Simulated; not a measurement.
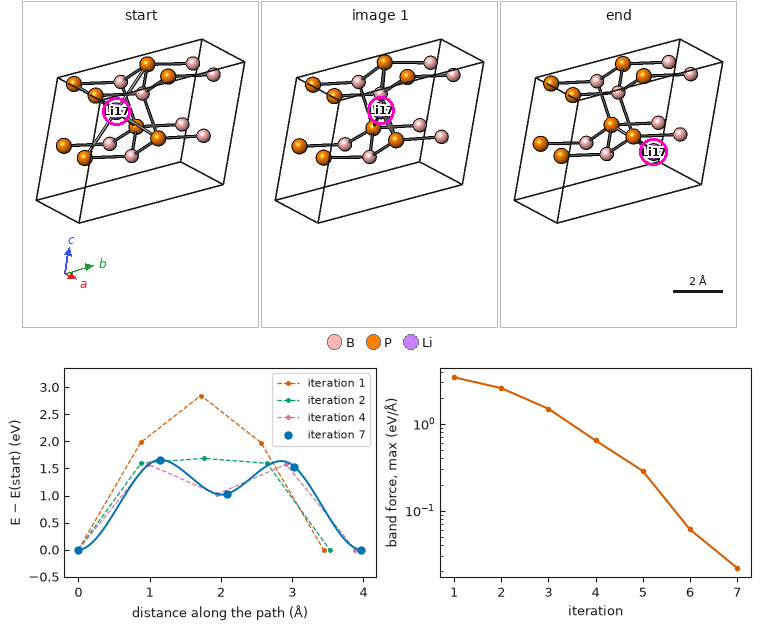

A search for the minimum-energy path of BP with an interstitial Li (17 atoms in the cell, charge +1) by the nudged elastic band. Images are numbered from 0 (start) to 4 (end). The plot follows the band through its iterations. The picture is a ball-and-stick view of the reduced simulation cell (origin moved), seen slightly off an axis. The moving atom is ringed, with any periodic copies. Lengths and directions refer to the drawn axes. Bonds to atoms that aren't drawn are left out.

Method: DFT PBE, scalar-relativistic, plane waves, PAW.

Input file:
```yaml
crystal:
  lattice:
    - [0.0, 4.55, 4.55]
    - [4.55, 0.0, 4.55]
    - [4.55, 4.55, 0.0]
  atoms:
    - { symbol: B, position: [-0.0012473, 0.00466265, -0.00216804] }
    - { symbol: P, position: [0.12603929, 0.13166927, 0.12509543] }
    - { symbol: B, position: [-0.00487483, 0.01133303, 0.49631456] }
    - { symbol: P, position: [0.12601502, 0.13168839, 0.61628157] }
    - { symbol: B, position: [-0.00100039, 0.51322644, -0.00198621] }
    - { symbol: P, position: [0.12153872, 0.63633028, 0.12059228] }
    - { symbol: B, position: [-0.00102705, 0.51322412, 0.48882997] }
    - { symbol: P, position: [0.12636922, 0.64015386, 0.61626425] }
    - { symbol: B, position: [0.49725548, 0.01137618, -0.00588714] }
    - { symbol: P, position: [0.61719602, 0.13166927, 0.12509543] }
    - { symbol: B, position: [0.49722723, 0.01133303, 0.49631456] }
    - { symbol: P, position: [0.62185193, 0.13545452, 0.62084162] }
    - { symbol: B, position: [0.48976016, 0.51322644, -0.00198621] }
    - { symbol: P, position: [0.61723152, 0.64020097, 0.125336] }
    - { symbol: B, position: [0.49742598, 0.50874378, 0.49640426] }
    - { symbol: P, position: [0.61721266, 0.64015386, 0.61626425] }
    - { symbol: Li, position: [0.87133479, 0.38679252, 0.8705379] }
total_charge: 1
basis:
  ecutwfc: 420.0
kpoints:
  mp_grid: { grid: [2, 2, 2] }
hamiltonian:
  xc: pbe
scf:
  occupations: { method: fermi_dirac, width: 0.02 }
  lower_state_search: "off"
neb:
  images: 3
  f_tol: 0.03
  initial_path: idpp
  max_iterations: 80
  final_atoms:
    - { symbol: B, position: [-0.00033594, -0.00179706, 0.00383454] }
    - { symbol: P, position: [0.12686513, 0.12539146, 0.13107362] }
    - { symbol: B, position: [-0.00025399, -0.00177034, 0.51269065] }
    - { symbol: P, position: [0.12243805, 0.12094727, 0.63556922] }
    - { symbol: B, position: [-0.00419479, 0.49657638, 0.0109458] }
    - { symbol: P, position: [0.12686474, 0.61657366, 0.1310738] }
    - { symbol: B, position: [-0.00025529, 0.48923683, 0.51269079] }
    - { symbol: P, position: [0.12692336, 0.61659252, 0.63979349] }
    - { symbol: B, position: [0.49805697, -0.00571268, 0.01097315] }
    - { symbol: P, position: [0.61804281, 0.12539037, 0.1310797] }
    - { symbol: B, position: [0.49069062, -0.00174336, 0.5126967] }
    - { symbol: P, position: [0.61808166, 0.12541571, 0.6398131] }
    - { symbol: B, position: [0.49805607, 0.49658536, 0.0109721] }
    - { symbol: P, position: [0.62252583, 0.62100784, 0.13535909] }
    - { symbol: B, position: [0.49811586, 0.49656113, 0.50866042] }
    - { symbol: P, position: [0.61808236, 0.6165919, 0.63981192] }
    - { symbol: Li, position: [0.87238772, 0.8709563, 0.38560489] }
  order_check: true
```

Launched with:
```bash
dft run input.yaml --threads 1 --pin off --max-ram 3072MiB --backend cpu --events-out ev --progress --plain --runs-dir out
```

> How did the profile develop, and is the result final?

The run is converged, with reservations. The band converged in 7 iterations. The largest component of the band force went from 3.4 to 0.022 eV/Å. The climbing image converged on the top of the path. A check of its curvatures didn't confirm a first-order saddle. The first iteration put the highest image at 2.85 eV. The two ends have the same energy, and the highest point, image 1, lies 1.66 eV above the start. The profile has 2 maxima (images 1, 3) with a dip at image 2 (+1.03 eV), so the process runs in steps.

Limits of the set-up: the periodic images lie only 6.4 Å apart, so the values are limited by the cell's size; the cell is charged, on a uniform background, and energies carry no finite-size correction.

Timing: the PBE path search behind this (17 atoms in its input) took 1.8 min (wall time) on one thread of Intel Xeon 6975P-C (Granite Rapids), with a peak memory of 0.66 GiB. The host was shared with other jobs. The program was a development build.
